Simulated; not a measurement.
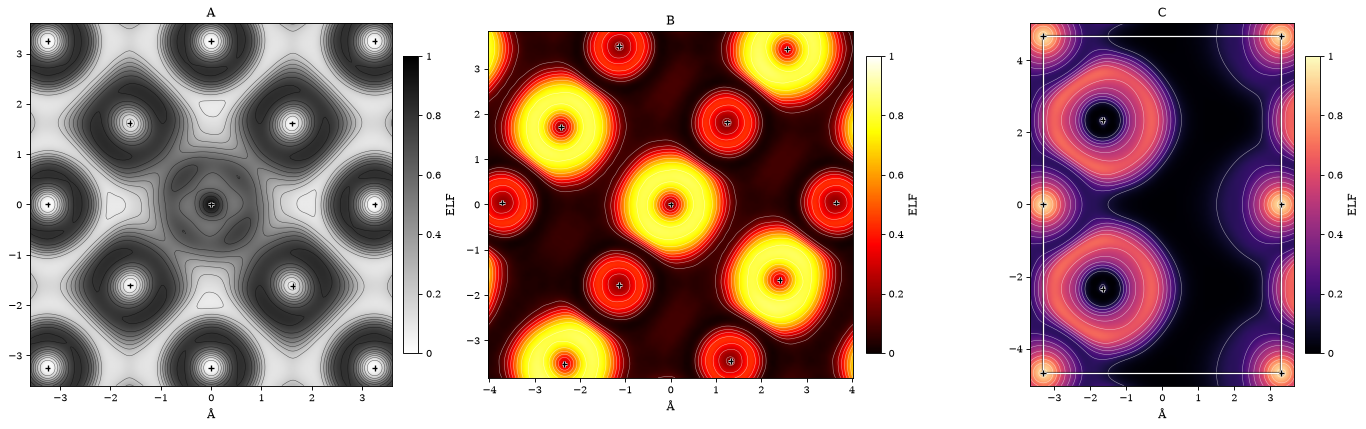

The electron localisation function of 3 systems, each on a plane through atoms (crosses mark nuclei in the plane).

Level of theory: DFT PBE, scalar-relativistic, plane waves, PAW.

System 1: Zr6SiN8 (cell with a defect), the (101) plane of the calculation cell. 

System 2: Mg15O17 (cell with a defect), the (100) plane of the calculation cell. 

```xyz
32
Lattice="4.2536 4.2536 4.2536 4.2536 -4.2536 -4.2536 -4.2536 4.2536 -4.2536" Properties=species:S:1:pos:R:3 pbc="T T T"
O     2.1310    4.2568    1.3865
Mg    8.4447    0.0035   -0.0228
Mg    4.2832    2.1058   -2.1047
Mg    2.1307    0.0034   -6.3660
Mg    6.3851    2.0638   -0.0225
Mg    4.1521    0.0036   -4.2200
Mg    4.2832   -2.0988   -2.1045
Mg    2.1315    4.2570   -2.1938
Mg    0.1107    0.0035   -4.2201
Mg    2.1315    2.1968   -4.2761
Mg    4.2335    2.1546    2.1490
Mg    2.1313    0.0035   -2.1134
Mg    4.3249    0.0036   -0.0223
Mg   -2.1220    2.2368   -4.2198
Mg   -0.0201    2.1060   -2.1046
Mg    2.1316    2.0238    0.0339
O     4.1193    0.0034   -2.1063
O     2.1311    4.2570   -4.1582
O     2.1311    2.1570   -2.0784
O     4.2306    4.2569   -2.0786
O     4.2430    2.1453    0.0256
O     2.1316    0.0032   -4.2396
O     2.1311    6.3570   -2.0785
O     0.0318    4.2570   -2.0786
O     2.1323    4.2572    0.0001
O    -0.0105    2.1150   -4.2282
O     2.1316    1.9900   -6.3598
O     0.1428    0.0035   -2.1067
O    -2.1224    4.2570   -4.2405
O     4.2731    2.1150   -4.2276
O     2.1317   -1.9833   -6.3600
O     4.2732   -2.1082   -4.2275
```

System 3: CdTe, the (110) plane of the conventional cell. Space group F-43m.

**Which map belongs to which system?**

Panel A is system 1, Zr6SiN8: the plane holds Si, Zr and N. Zr–Si (3.25 Å): the ELF is about 0.10 at the midpoint: no localised pair shows between them. Panel B is system 2, Mg15O17: the plane holds Mg and O. Panel C is system 3, CdTe: the plane holds Cd and Te. Cd–Te (2.87 Å): the ELF is about 0.50 at the midpoint and 0.15 at its lowest between the atoms.

Wall time of the runs: PBE single point (4 atoms), 23 s on 2 threads; PBE relaxation (2 runs, 15 to 32 atoms), 17 s to 2.4 min each on 4 threads. They ran on Arm Neoverse V2 or Intel Xeon Platinum 8488C (Sapphire Rapids). Launch command of the longest: `dft run input.yaml --threads 4 --pin off --max-ram 10240MiB --backend cpu --events-out ev --progress --plain --runs-dir out`. The times give a sense of scale, and aren't a controlled comparison. The hosts were shared, and the program was a development build.
